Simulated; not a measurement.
Run report: InSe, band-structure calculation (part 2 of 2)

Continued. System: InSe (R3m, 4 atoms in the cell). Method: DFT PBE, spin-orbit coupling, plane waves, PAW; cutoff 420 eV, 8×8×8 k-mesh, Gaussian smearing of 0.05 eV. The structure derives from an entry of the Crystallography Open Database. It belongs to a series of runs on one base structure; here: spin-orbit coupling: bands, spin texture, Fermi surface.

Output, continued
```
  k-point 2: bands = ["-40.5091", "-40.5091", "-40.5060", "-40.5060", "-40.4856", "-40.4856", "-40.4842", "-40.4842", "-39.6205", "-39.6205", "-39.6171", "-39.6171", "-39.6007", "-39.6007", "-39.5986", "-39.5986", "-39.5900", "-39.5900", "-39.5886", "-39.5886", "-7.6624", "-7.6619", "-7.6042", "-7.6035", "-7.5791", "-7.5790", "-7.5275", "-7.5274", "-6.9045", "-6.9017", "-6.8195", "-6.8168", "-6.7487", "-6.7486", "-6.6752", "-6.6750", "-6.6157", "-6.6148", "-6.5224", "-6.5218", "-5.4907", "-5.4863", "-5.1078", "-5.1047", "1.4187", "1.4204", "2.9832", "2.9891", "3.9638", "3.9686", "5.4710", "5.4745", "5.5737", "5.5854", "5.8028", "5.8097", "6.4388", "6.4507", "9.4450", "9.4526", "9.6438", "9.6451", "11.4760", "11.4919", "11.7038", "11.7348", "12.1495", "12.1506", "13.7898", "13.8022"]
  k-point 64: bands = ["-40.5091", "-40.5091", "-40.5060", "-40.5060", "-40.4857", "-40.4857", "-40.4842", "-40.4842", "-39.6206", "-39.6206", "-39.6172", "-39.6172", "-39.6007", "-39.6007", "-39.5986", "-39.5986", "-39.5900", "-39.5900", "-39.5886", "-39.5886", "-7.6258", "-7.6258", "-7.5684", "-7.5684", "-7.5529", "-7.5529", "-7.5243", "-7.5243", "-6.7816", "-6.7816", "-6.7576", "-6.7576", "-6.7439", "-6.7439", "-6.6843", "-6.6843", "-6.6197", "-6.6197", "-6.5664", "-6.5664", "-5.9371", "-5.9371", "-5.7416", "-5.7416", "1.4766", "1.4766", "3.0663", "3.0663", "5.9328", "5.9328", "6.2004", "6.2004", "6.2199", "6.2199", "6.5265", "6.5265", "7.5290", "7.5290", "7.8836", "7.8836", "9.6854", "9.6854", "11.5150", "11.5150", "11.8865", "11.8865", "12.9403", "12.9403", "13.2697", "13.2697"]
--- Löwdin populations: 4 sites ---
  site symbol       q [e]
     0     In     12.7729
     1     In     12.7722
     2     Se     16.1783
     3     Se     16.1720
  spilling = 0.001803 (of n_electrons = 58.000000)
--- Fermi surface from the table of eigenstates not read: on its mesh, or on one of the eight of every second point, the electrons fill whole bands (an insulator's do; a metal wants a denser output.eigenstates.nscf_kmesh) ---
```

File populations.tsv
```
# site	symbol	l	j	q
# orbitals = lowdin
# n_electrons = 58.000000
# spilling = 0.001803
0	In	0_5S	0.5	1.132297
0	In	1_5P	0.5	0.580361
0	In	1_5P	1.5	1.074222
0	In	2_4D	1.5	3.994870
0	In	2_4D	2.5	5.991185
1	In	0_5S	0.5	1.132562
1	In	1_5P	0.5	0.580232
1	In	1_5P	1.5	1.073489
1	In	2_4D	1.5	3.994831
1	In	2_4D	2.5	5.991125
2	Se	0_4S	0.5	1.756459
2	Se	1_4P	0.5	1.510026
2	Se	1_4P	1.5	2.912057
2	Se	2_3D	1.5	3.999875
2	Se	2_3D	2.5	5.999843
3	Se	0_4S	0.5	1.754291
3	Se	1_4P	0.5	1.508629
3	Se	1_4P	1.5	2.909278
3	Se	2_3D	1.5	3.999898
3	Se	2_3D	2.5	5.999871
```

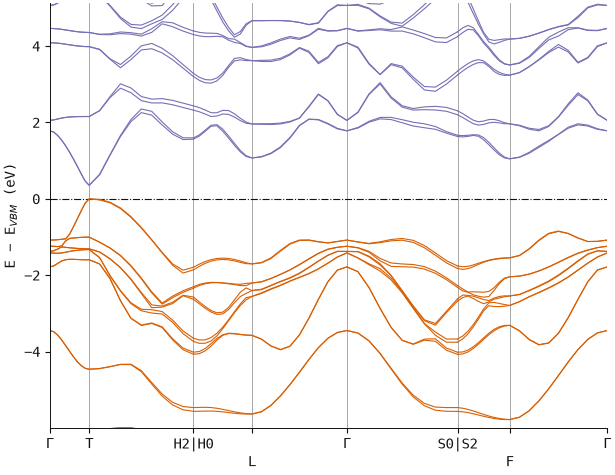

**Figure 1.** Band structure along Γ–T–H2|H0–L–Γ–S0|S2–F–Γ, with energies from the valence-band top. There is a gap of 0.35 eV on this path, direct, at T.

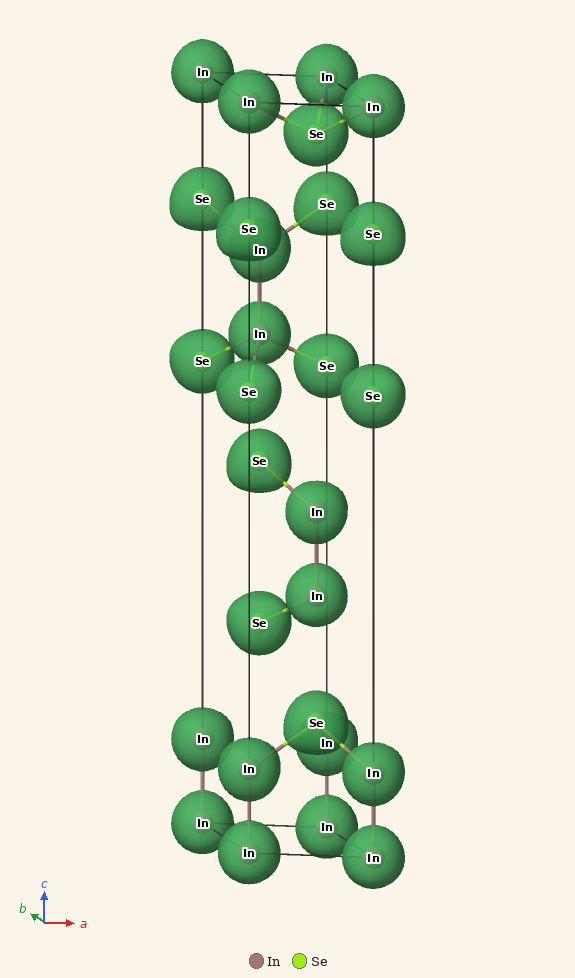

**Figure 2.** Isosurface of the valence electron density at 0.5 e/Å³ (green), seen slightly off an axis. Sticks mark near contacts. The outline is the cell set on symmetry axes. At this value the density breaks into separate islands; it holds about 80 % of the electrons treated as valence (semicore included). It is pinched off along the In–Se (2.65 Å) and In–In (2.78 Å) contacts. On the grid the lowest density along these lines, outside the cores, is 0.39 e/Å³ (In–Se, 2.65 Å) and 0.34 e/Å³ (In–In, 2.78 Å). The fields are those of the smooth PAW valence density.

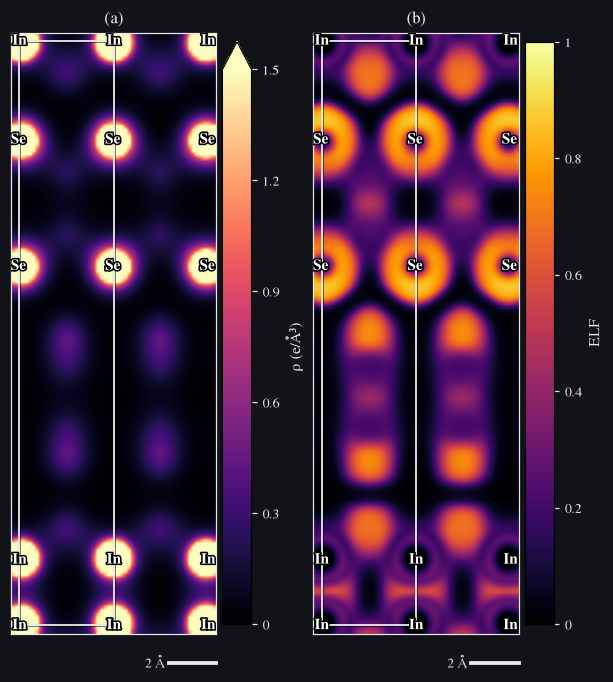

**Figure 3.** (a) valence pseudo-density; (b) electron localisation function on the (100) plane of the conventional cell. The section cuts through In and Se sites. In–In (2.78 Å): ρ is about 0.34 e/Å³ halfway; the ELF is about 0.55 at the midpoint. Away from the nuclei the density in this plane falls to 0.007 e/Å³ at its lowest.

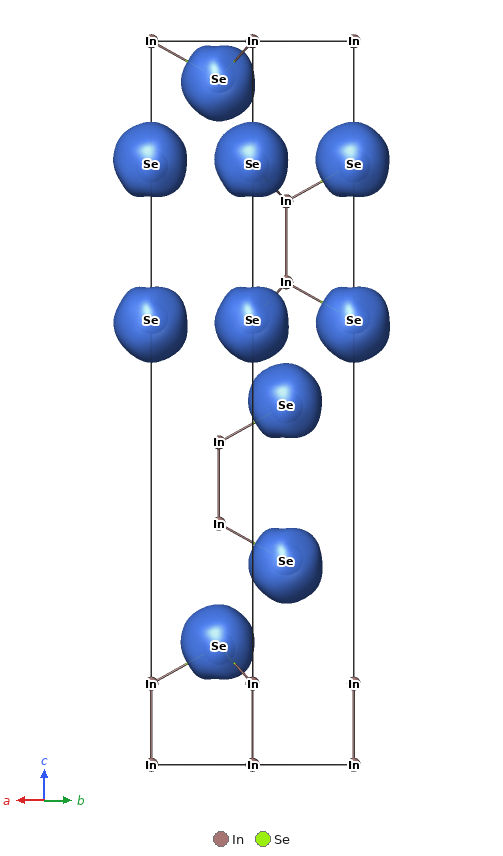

**Figure 4.** Isosurface of the electron localisation function at 0.65 (blue), seen along [110]. Core shells and regions of very low density are left out. Sticks mark near contacts. The outline is the cell set on symmetry axes. Values along some short contacts: In–Se (2.65 Å): the ELF is about 0.50 at the midpoint. In–In (2.78 Å): the ELF is about 0.55 at the midpoint.

The run was set up as follows.

Input
```yaml
crystal:
  lattice:
    - [2.0047584411, 1.1574478256, 8.2772320996]
    - [-2.0047584411, 1.1574478256, 8.2772320996]
    - [0.0, -2.3148956512, 8.2772320996]
  atoms:
    - { symbol: In, position: [4.20121e-05, 4.20121e-05, 4.20121e-05] }
    - { symbol: In, position: [0.1121775401, 0.1121775401, 0.1121775401] }
    - { symbol: Se, position: [0.614610267, 0.614610267, 0.614610267] }
    - { symbol: Se, position: [0.8308701808, 0.8308701808, 0.8308701808] }
basis:
  ecutwfc: 420
  ecutrho_ratio: 4
kpoints:
  mp_grid: { grid: [8, 8, 8] }
  band_path:
    path:
      - [[0.0, 0.0, 0.0], [-0.5, -0.5, -0.5], [-0.5, -0.17970258, -0.82029742]]
      - [[-0.17970258, 0.17970258, -0.5], [0.0, 0.0, -0.5], [0.0, 0.0, 0.0], [0.0, 0.33985129, -0.33985129]]
      - [[-0.33985129, 0.0, -0.66014871], [-0.5, 0.0, -0.5], [0.0, 0.0, 0.0]]
    npoints: 10
hamiltonian:
  xc: pbe
scf:
  occupations: { method: gaussian, width: 0.05 }
output:
  forces: true
  stress: true
  eigenvalues: true
  populations: true
  eigenstates:
    nscf_kmesh: { grid: [12, 12, 12] }
    de_dk: true
    e_range: [-2.5, 2.878090611134]
  write_density: true
  write_potential: true
  elf: true
  volumetric_format: npy
magnetization:
  noncollinear: true
  spin_orbit: true
```

Launch command:
```bash
dft run input.yaml --threads 8 --pin off --max-ram 15360MiB --backend cpu --events-out ev --progress --plain --runs-dir out
```

Summary

- outcome: converged
- space group (tolerance 0.01 Å): R3m (160)
- electrons treated: 58
- free energy: −22140.0323 eV
- Fermi energy: 7.706 eV
- gap on the k-point mesh: 0.35 eV
- gap on the band path: 0.35 eV
- net moment of the cell: 0.00 μB
- integrated absolute moment: 0.00 μB
- pressure: 2.39 GPa
- largest force (length of the vector): 0.008 eV/Å
- hardware: 8 threads of Intel Xeon @ 2.90GHz (Ice Lake), 32 GiB of memory available, shared host
- wall time: 61 s (CPU time 7.8 min)
- peak memory: 2.5 GiB
